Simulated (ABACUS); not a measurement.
# Li2S: 7 runs along one coordinate

System: Li2S (Fm-3m, 3 atoms in the cell).
Method: Kohn-Sham DFT of a periodic cell, PBEsol, PseudoDojo NC SR 0.4.1 PBEsol standard, no spin polarisation (ABACUS 3.10.1).

The 7 runs differ only in the geometry, by an even scaling of the cell at fixed fractional positions. The structure derives from an entry of the Crystallography Open Database.

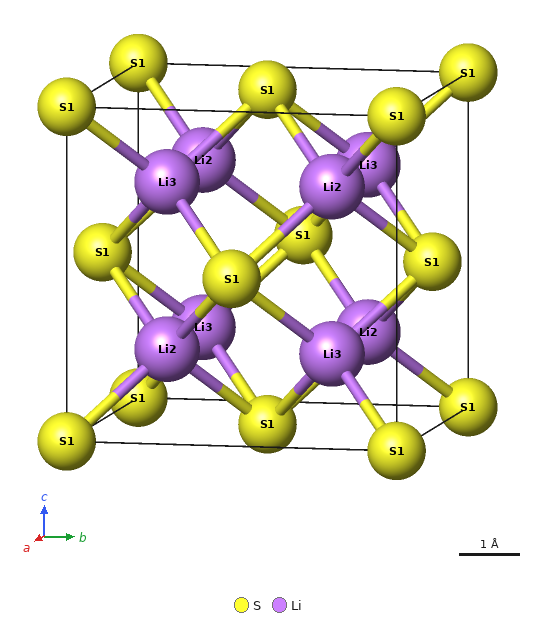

Figure 1. The structure of run 4 (ball-and-stick view of the cell 4 times as large as that of the calculation, set on its symmetry axes, seen slightly off an axis; atoms are numbered from 1 in the order of the input). An atom can appear more than once, as a periodic image.

## Input of run 4
```
INPUT_PARAMETERS
suffix              Li2S
calculation         scf
basis_type          pw
pseudo_dir          ./
symmetry            1
dft_functional      pbesol
ecutwfc             74
pseudo_rcut         7
nspin               1
nbands              10
ks_solver           dav
smearing_method     fd
smearing_sigma      0.00367493
scf_thr             1e-08
scf_nmax            100
mixing_type         broyden
mixing_beta         0.7
cal_force           1
cal_stress          1
kpar                4
```

## File STRU of run 4
```
ATOMIC_SPECIES
S 32.0600 S.upf
Li 6.9400 Li.upf

LATTICE_CONSTANT
1.8897261246

LATTICE_VECTORS
0.0000000000 2.8445000000 2.8445000000
2.8445000000 0.0000000000 2.8445000000
2.8445000000 2.8445000000 0.0000000000

ATOMIC_POSITIONS
Direct

S
0.0
1
0.0000000000 0.0000000000 0.0000000000 1 1 1

Li
0.0
2
0.7500000000 0.7500000000 0.7500000000 1 1 1
0.2500000000 0.2500000000 0.2500000000 1 1 1
```

## File KPT of run 4
```
K_POINTS
0
Gamma
8 8 8 0 0 0
```

Command:
```bash
OMP_NUM_THREADS=1 mpirun -np 4 abacus > log
```

Lattice vectors (Å) and fractional positions of run 4:
```
   0.000000    2.844500    2.844500
   2.844500    0.000000    2.844500
   2.844500    2.844500    0.000000
S   0.000000  0.000000  0.000000
Li  0.750000  0.750000  0.750000
Li  0.250000  0.250000  0.250000
```

Run 5 differs from it as follows:
```diff
-0.0000000000 2.8445000000 2.8445000000
-2.8445000000 0.0000000000 2.8445000000
-2.8445000000 2.8445000000 0.0000000000
+0.0000000000 2.8633382973 2.8633382973
+2.8633382973 0.0000000000 2.8633382973
+2.8633382973 2.8633382973 0.0000000000
```

## Results, with one run withheld

| run | volume per atom (Å³) | free energy per atom, from the lowest run given (meV) | pressure (GPa) | gap on the mesh (eV) |
| --- | --- | --- | --- | --- |
| 1 | 14.423 | 3.91 | 1.99 | 3.17 |
| 2 | 14.730 | 1.04 | 0.98 | 3.19 |
| 3 | 15.037 | 0.00 | 0.07 | 3.21 |
| 4 | 15.344 | 0.63 | −0.75 | 3.22 |
| 5 | 15.650 | ? | ? | ? |
| 6 | 15.957 | 6.26 | −2.18 | 3.25 |
| 7 | 16.264 | 10.99 | −2.79 | 3.26 |

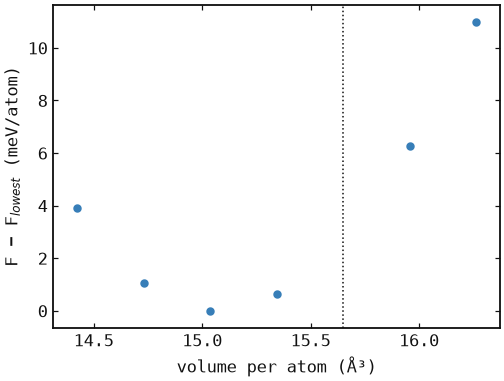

Figure 2. Free energy per atom of the runs given; the dotted line marks run 5.

What should run 5 give?

A cubic polynomial in V^(−2/3) (the Birch–Murnaghan form), fitted to the 6 runs given, misses them by under 0.01 meV per atom. With x = V^(−2/3) − 0.16247 Å⁻², it reads F = 0.33658 − 478.26 x + 1.6629e+05 x² − 52509 x³ (meV per atom). At run 5 it gives 2.76 meV per atom, and the run itself gives 2.76. The slope of the fit gives a pressure −dF/dV of −1.48 GPa there, and the run prints −1.50 GPa. The fit has its minimum at 15.069 Å³ per atom, where V d²F/dV² gives 42.2 GPa: the bulk modulus at this level, since symmetry fixes the shape and the positions. The gap on the mesh goes, without turning, from 3.17 eV in run 1 to 3.26 eV in run 7; run 5 has 3.23 eV. These are gaps of this functional on this mesh, which can miss the band edges; they aren't the measured gap.

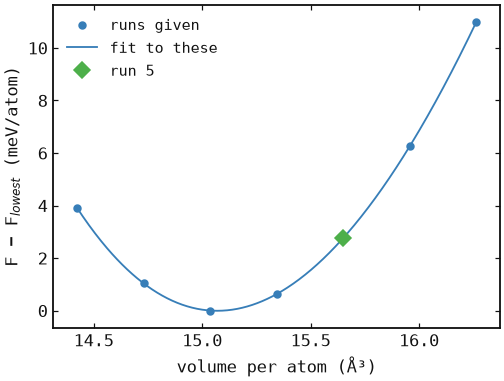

Figure 3. The fit and the withheld run.

## Some lines of the output (run 5)
```
[...]
                          Volume (Bohr^3) = 316.843
                             Volume (A^3) = 46.9513
 E_Fermi        0.2499644759         3.4009411700
 E_Fermi        0.2701617381         3.6757390203
 E_Fermi        0.2696015666         3.6681174955
 E_Fermi        0.2713763590         3.6922647844
 E_Fermi        0.2722407896         3.7040259664
 E_Fermi        0.2722800166         3.7045596771
 E_KS(sigma->0) -50.9494989922       -693.2034965386
 E_Fermi        0.2722820697         3.7045876117
 final etot is -693.20349654 eV
 EFERMI = 3.7045876117 eV
 TOTAL-PRESSURE: -15.008735 KBAR
 !FINAL_ETOT_IS -693.2034965385832948 eV
```

Run times: 7 timed runs behind this (PBEsol equation of state; inputs of 3 atoms) took 4.7 to 5.2 s of wall time each (median 4.8 s), on 4 MPI ranks of Intel Xeon Platinum 8559C (Emerald Rapids). The hosts were shared with other jobs.
